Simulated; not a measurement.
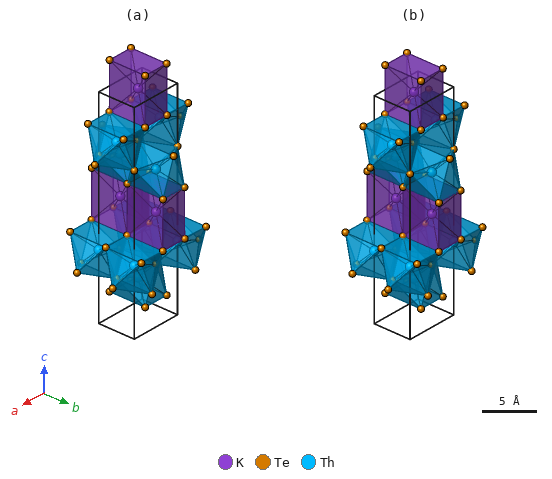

The structure of a crystal of KTh2Te6 (built on the KTh2Te6-type type) (coarse preliminary run) before (left) and after (right) a relaxation, at one scale.

Style: polyhedral. Shown: the conventional cell (2 times the calculation's cell), from a free direction. Lengths and directions refer to the drawn axes.

Case: volume 37.834 Å^3/atom.

Method: DFT PBE, scalar-relativistic, plane waves, PAW.

Input
```yaml
crystal:
  lattice:
    - [6.1187268209, 0.0, 0.0]
    - [0.0, 2.2242565161, 12.5096713062]
    - [0.0, -2.2242565161, 12.5096713062]
  atoms:
    - { symbol: K, position: [0.5, 0.5026665499, 0.5026665499] }
    - { symbol: Te, position: [0.5, 0.7281811015, 0.7281811015] }
    - { symbol: Te, position: [0.0, 0.2720619489, 0.2720619489] }
    - { symbol: Te, position: [0.7474014339, 0.8888293176, 0.8888293176] }
    - { symbol: Te, position: [0.7528198762, 0.111723056, 0.111723056] }
    - { symbol: Te, position: [0.2525985661, 0.8888293176, 0.8888293176] }
    - { symbol: Te, position: [0.2471801238, 0.111723056, 0.111723056] }
    - { symbol: Th, position: [0.5, 0.3182979666, 0.3182979666] }
    - { symbol: Th, position: [0.0, 0.6819886962, 0.6819886962] }
basis:
  ecutwfc: 420
  ecutrho_ratio: 4
kpoints:
  mp_grid: { grid: [4, 4, 4] }
hamiltonian:
  xc: pbe
scf:
  occupations: { method: gaussian, width: 0.05 }
output:
  forces: true
  stress: true
  eigenvalues: true
relax:
  f_tol: 0.04
  max_steps: 40
  cell: { stress_tol: 0.4, fix: [volume] }
```

Run as
```bash
dft run input.yaml --threads 8 --pin off --max-ram 12288MiB --backend cpu --events-out ev --progress --plain --runs-dir out
```

**What changed between the two?**

After 3 accepted moves (4 points after the start) the energy has fallen by 69.4 meV per cell of the calculation. The largest force component goes from 0.23 to 0.01 eV/Å. Pressure: 0.67 GPa at the start and −0.58 GPa at the end. The SCF was repeated once at an unchanged geometry on a basis and grid sized afresh for the cell, which shifted the energy by less than 0.05 meV per cell of the calculation at most. The largest moves relative to the cell, 0.10 Å, are those of Te4, Te5, Te6 and Te7. Te6 goes along [1 0 −2]. Largest moves by element: Te 0.10 Å, Th 0.05 Å. K stays in place. The drawn cell changes at constant volume: a 6.119 → 6.179 Å (+1.0 %), b 4.449 → 4.474 Å (+0.6 %), c 25.019 → 24.633 Å (−1.5 %). Near-neighbour distances that change, for instance: K1–Te5 3.845 → 3.755 Å, K1–Te4 3.918 → 3.834 Å, Te4–Te6 3.028 → 3.077 Å, Te2–Th8 3.167 → 3.208 Å. Bond angles that change, for instance: K1–Te7–K1 70.7° → 73.1°, K1–Te6–K1 69.2° → 71.4°. The space group stays Amm2 (No. 38).

The PBE fixed-volume relaxation behind this (9 atoms in its input) took 32 s (wall time) on 8 threads of Arm Neoverse V2. The host was shared with other jobs. The program was a development build.
